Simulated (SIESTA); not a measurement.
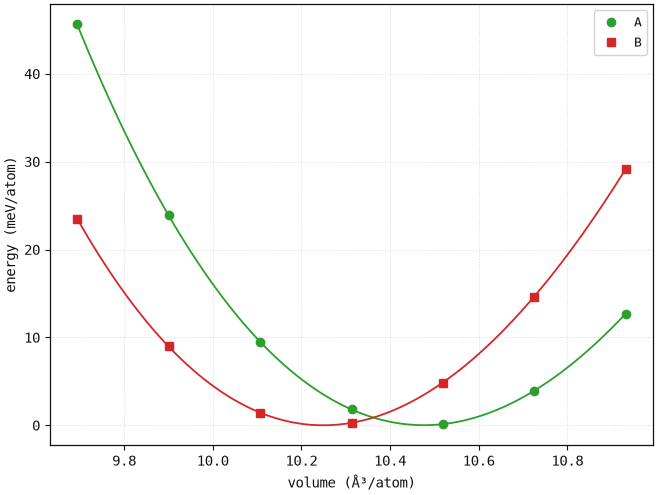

The figure compares two calculations of the energy against volume, each curve from its own zero. The first is for SiC, space group P6_3mc (No. 186).

The cell holds 8 atoms.

How it was computed, with SIESTA 5.4.2: DFT in numerical atomic orbitals with pseudopotentials, no spin polarisation; energies at scaled volumes of the given cell, shape and fractions fixed, counted from the fit's minimum, third-order Birch-Murnaghan fit. Level: PBEsol.

| setting | value |
| --- | --- |
| k mesh | 8×8×2 |
| occupations | Fermi–Dirac |
| smearing width | 0.05 eV |
| potentials | PseudoDojo 0.4 standard, converted to PSML, two zetas on semicore shells |
| program settings | basis DZP, mesh cutoff 500 Ry |

In the second, the level changes from PBEsol to LDA.

Which of A and B is the second calculation, and what did the change do?

Answer. B. The equilibrium volume falls from 10.48 to 10.25 Å³/atom (−2.2 %) and the bulk modulus rises from 220 to 229 GPa (+4.1 %).

For both, limits of the calculation: mulliken charges mean little with such far-reaching orbitals; the atomic fractions, and in a volume scan the shape, are frozen while scaling, which makes layered, chain and framework solids too stiff.

V0 and the bulk modulus come from third-order Birch–Murnaghan fits.

Wall times with 8 atoms in the input: LDA single point (7 runs), 86 to 99 s each; PBEsol single point (7 runs), 87 s to 1.7 min each; LDA equation of state, 11 min; PBEsol equation of state, 11 min. They ran on one thread of Intel Xeon 6975P-C (Granite Rapids). This isn't a like-for-like benchmark. The hosts were shared with other jobs.
